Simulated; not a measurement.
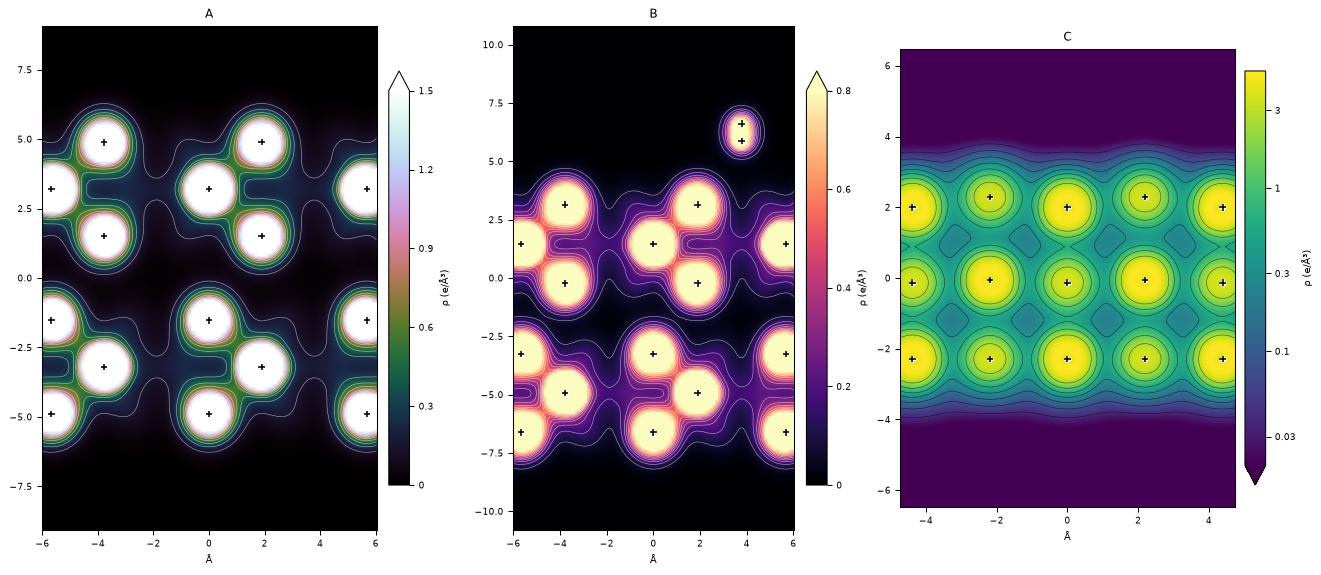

The valence charge density (pseudo) of 3 systems, each on a plane through atoms (crosses mark nuclei in the plane).

Method: DFT PBE+D3(BJ), scalar-relativistic, plane waves, PAW.

System 1: NbN (slab), the (110) plane of the calculation cell, a cut from vacuum to vacuum. Relaxed with some atoms or directions held in place (force components of up to 1.2 eV/Å remain).

```yaml
crystal:
  lattice:
    - [6.20116, 0.00000, 0.00000]
    - [0.00000, 6.20116, 0.00000]
    - [0.00000, 0.00000, 20.38488]
  atoms:
    - { symbol: Nb, position: [0.50000, 0.50000, 0.39245] }
    - { symbol: Nb, position: [0.50000, 0.00000, 0.39245] }
    - { symbol: Nb, position: [0.00000, 0.50000, 0.39245] }
    - { symbol: Nb, position: [0.00000, 0.00000, 0.39245] }
    - { symbol: N, position: [0.25000, 0.25000, 0.39245] }
    - { symbol: N, position: [0.25000, 0.75000, 0.39245] }
    - { symbol: N, position: [0.75000, 0.25000, 0.39245] }
    - { symbol: N, position: [0.75000, 0.75000, 0.39245] }
    - { symbol: Nb, position: [0.75000, 0.75000, 0.50179] }
    - { symbol: Nb, position: [0.75000, 0.25000, 0.50179] }
    - { symbol: Nb, position: [0.25000, 0.75000, 0.50179] }
    - { symbol: Nb, position: [0.25000, 0.25000, 0.50179] }
    - { symbol: N, position: [0.50000, 0.50000, 0.49816] }
    - { symbol: N, position: [0.50000, 0.00000, 0.49816] }
    - { symbol: N, position: [0.00000, 0.50000, 0.49816] }
    - { symbol: N, position: [0.00000, 0.00000, 0.49816] }
    - { symbol: Nb, position: [0.00000, 0.00000, 0.60242] }
    - { symbol: Nb, position: [0.00000, 0.50000, 0.60242] }
    - { symbol: Nb, position: [0.50000, 0.00000, 0.60242] }
    - { symbol: Nb, position: [0.50000, 0.50000, 0.60242] }
    - { symbol: N, position: [0.75000, 0.75000, 0.61678] }
    - { symbol: N, position: [0.75000, 0.25000, 0.61678] }
    - { symbol: N, position: [0.25000, 0.75000, 0.61678] }
    - { symbol: N, position: [0.25000, 0.25000, 0.61678] }
```

System 2: HW4Se8 (slab), the (110) plane of the calculation cell, a cut from vacuum to vacuum. 

```yaml
crystal:
  lattice:
    - [6.55806, 0.00000, 0.00000]
    - [-3.27903, 5.67944, 0.00000]
    - [0.00000, 0.00000, 28.51305]
  atoms:
    - { symbol: Se, position: [0.16667, 0.33333, 0.28057] }
    - { symbol: Se, position: [0.16667, 0.83333, 0.28057] }
    - { symbol: Se, position: [0.66667, 0.33333, 0.28057] }
    - { symbol: Se, position: [0.66667, 0.83333, 0.28057] }
    - { symbol: W, position: [0.33333, 0.16667, 0.33965] }
    - { symbol: W, position: [0.33333, 0.66667, 0.33965] }
    - { symbol: W, position: [0.83333, 0.16667, 0.33965] }
    - { symbol: W, position: [0.83333, 0.66667, 0.33965] }
    - { symbol: Se, position: [0.16667, 0.33333, 0.39872] }
    - { symbol: Se, position: [0.16667, 0.83333, 0.39872] }
    - { symbol: Se, position: [0.66667, 0.33333, 0.39872] }
    - { symbol: Se, position: [0.66667, 0.83333, 0.39872] }
    - { symbol: Se, position: [0.33338, 0.16676, 0.50490] }
    - { symbol: Se, position: [0.33338, 0.66662, 0.50490] }
    - { symbol: Se, position: [0.83333, 0.16667, 0.50492] }
    - { symbol: Se, position: [0.83324, 0.66662, 0.50490] }
    - { symbol: W, position: [0.16663, 0.33332, 0.56403] }
    - { symbol: W, position: [0.16667, 0.83333, 0.56397] }
    - { symbol: W, position: [0.66668, 0.33332, 0.56403] }
    - { symbol: W, position: [0.66668, 0.83337, 0.56403] }
    - { symbol: Se, position: [0.33324, 0.16647, 0.62313] }
    - { symbol: Se, position: [0.33324, 0.66676, 0.62313] }
    - { symbol: Se, position: [0.83333, 0.16667, 0.62321] }
    - { symbol: Se, position: [0.83353, 0.66676, 0.62313] }
    - { symbol: H, position: [0.50000, 0.50000, 0.71869] }
    - { symbol: H, position: [0.50000, 0.50000, 0.74505] }
```

System 3: WSe2 (slab), the (110) plane of the calculation cell, a cut from vacuum to vacuum. 

```xyz
24
Lattice="6.5581 0.0000 0.0000 -3.2790 5.6794 0.0000 0.0000 0.0000 28.4559" Properties=species:S:1:pos:R:3 pbc="T T T"
Se    0.0000    1.8931    8.0001
Se   -1.6395    4.7328    8.0001
Se    3.2791    1.8931    8.0001
Se    1.6395    4.7328    8.0001
W     1.6395    0.9466    9.6844
W     0.0000    3.7863    9.6844
W     4.9185    0.9466    9.6844
W     3.2790    3.7863    9.6844
Se    0.0000    1.8931   11.3687
Se   -1.6395    4.7328   11.3687
Se    3.2791    1.8931   11.3687
Se    1.6395    4.7328   11.3687
Se    1.6395    0.9447   14.4046
Se    0.0003    3.7851   14.4046
Se    4.9189    0.9449   14.4049
Se    3.2797    3.7851   14.4058
W     0.0003    1.8917   16.0906
W    -1.6383    4.7318   16.0912
W     3.2789    1.8907   16.0904
W     1.6393    4.7320   16.0912
Se    1.6393    0.9460   17.7778
Se    0.0016    3.7842   17.7784
Se    4.9187    0.9455   17.7778
Se    3.2791    3.7839   17.7755
```

**Which map belongs to which system?**

Panel A is system 3, WSe2: the plane holds Se and W. W–Se (2.53 Å): the density is about 0.55 e/Å³ at the midpoint. Panel B is system 2, HW4Se8: the plane holds Se, W and H. H–H (0.75 Å): the density is about 1.8 e/Å³ at the midpoint. Panel C is system 1, NbN: the plane holds Nb and N. Nb–N (2.13 Å): the density is about 0.67 e/Å³ at the midpoint.

Wall times: PBE+D3(BJ) single point (24 atoms), 60 s; PBE+D3(BJ) relaxation (2 runs, 24 to 26 atoms), 42 s to 4.1 min each. They ran on 4 threads of Arm Neoverse V2 or Intel Xeon Platinum 8223CL (Skylake/Cascade Lake). Launch command: `dft run input.yaml --threads 4 --pin off --max-ram 10240MiB --backend cpu --events-out ev --progress --plain --runs-dir out`. This isn't a like-for-like benchmark. The hosts were shared with other jobs. The program was a development build.
